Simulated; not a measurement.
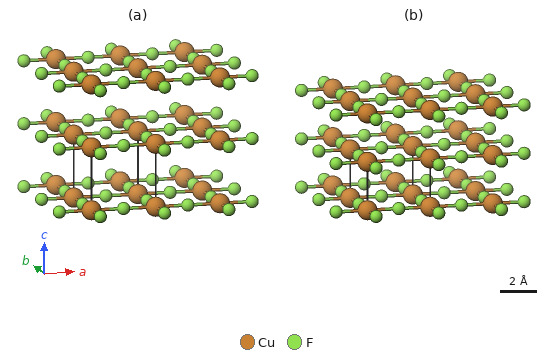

The structure of a crystal of CuF₂ (set up in P4/mmm) before (left) and after (right) a relaxation, at one scale.

A ball-and-stick model of the cell of the calculation, repeated 2 × 2 × 2 with one cell outlined, seen slightly off an axis.

The run lets cell and atoms move.

Computed with Kohn-Sham DFT of a periodic cell, PBEsol, built-in PAW.

Input file:
```yaml
crystal:
  lattice:
    - [3.747011, 0.0, 0.0]
    - [0.0, 3.747011, 0.0]
    - [0.0, 0.0, 3.607305]
  atoms:
    - { symbol: Cu, position: [0.0, 0.0, 0.0] }
    - { symbol: F, position: [0.0, 0.5, 0.0] }
    - { symbol: F, position: [0.5, 0.0, 0.0] }
hamiltonian:
  xc: pbesol
  pseudopotentials: { kind: paw }
kpoints:
  mp_grid: { grid: [7, 7, 7] }
scf:
  occupations: { method: fermi_dirac, width: 0.05 }
output:
  forces: true
  stress: true
  eigenvalues: true
  write_density: true
  write_potential: true
  elf: true
  volumetric_format: npy
relax:
  f_tol: 0.01
  max_steps: 40
  cell: { stress_tol: 0.05, p_target: 5.0 }
```

Command:
```bash
dft run input.yaml --threads 2 --pin off --max-ram 5632MiB --backend cpu --events-out ev --progress --plain --runs-dir out
```

**What changed between the two?**

The atoms keep their places relative to the cell (all moves are under 0.005 Å). The drawn cell changes as follows: a = b 3.747 → 3.655 Å (−2.5 %), c 3.607 → 2.776 Å (−23.1 %); the volume changes by −26.8 %. Near-neighbour distances that change, for instance: Cu–F 1.874 → 1.827 Å. The space group stays P4/mmm (No. 123). The energy rises by 19.6 meV per atom in 9 accepted moves (12 points after the start). With the target pressure of 5 GPa, the enthalpy E + pV changes by −122 meV per atom. All forces vanish by symmetry, so only the cell relaxes. The pressure goes from −3.08 to 4.99 GPa. At 3 points the geometry stayed and the basis and grid were re-selected for the new cell (energy shift of 4.1 meV per atom at most each time).

Limits of the set-up: an element that often carries a moment was run without spin polarisation; an odd number of electrons was run without spin polarisation, which fails if the electron would localise; without a dispersion correction the spacing of layers or molecules that only dispersion holds together is unreliable.

The PBEsol cell relaxation behind this (3 atoms in its input) took 1.7 min on 2 threads of Intel Xeon at 2.5 GHz (Skylake/Cascade Lake), with a peak memory of 0.38 GiB. The host was shared, and the program was a development build.
